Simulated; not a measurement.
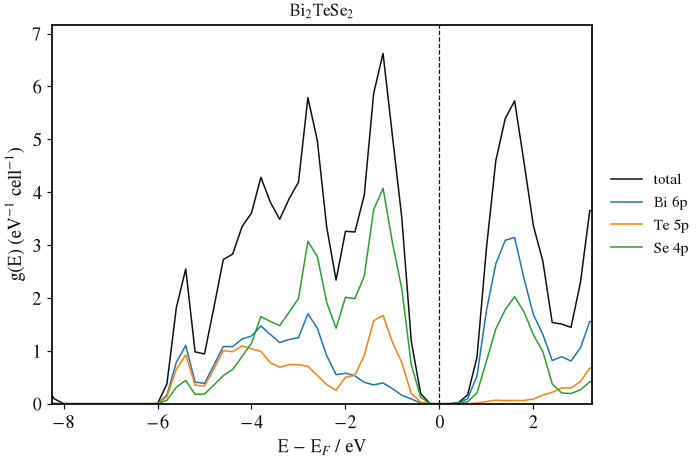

Describe the figure.

Density of states of Bi$_{2}$TeSe$_{2}$, space group R-3m, 5 atoms in the cell. Computed with an electronic-structure code: DFT, PBE, PAW with the program's default frozen-core files, scalar-relativistic, no spin polarisation, 6×6×6 k mesh, 420 eV cutoff. Energies are counted from the Fermi level. The partial curves are projected on Löwdin-orthogonalised atomic shells.

There is a gap; over the k points computed it is 0.49 eV. By projected weight, the top eV of the valence band is Se 4p (60 %) and Te 5p (25 %); the bottom eV of the conduction band is Bi 6p (60 %) and Se 4p (30 %). The upper group of valence states starts about 5.6 eV under the valence-band top (which lies at −0.2 eV on this axis), with a gap beneath it; it holds about 18 electrons a cell.

The atoms aren't at rest in this cell (largest force 1.8 eV/Å), so the relaxed material can differ. Spin-orbit coupling is left out, which matters for Bi and Te.

Cost: the run behind this (5 atoms in its input) took 27 s (wall time) on 2 threads (processor not recorded). The program was a development build.
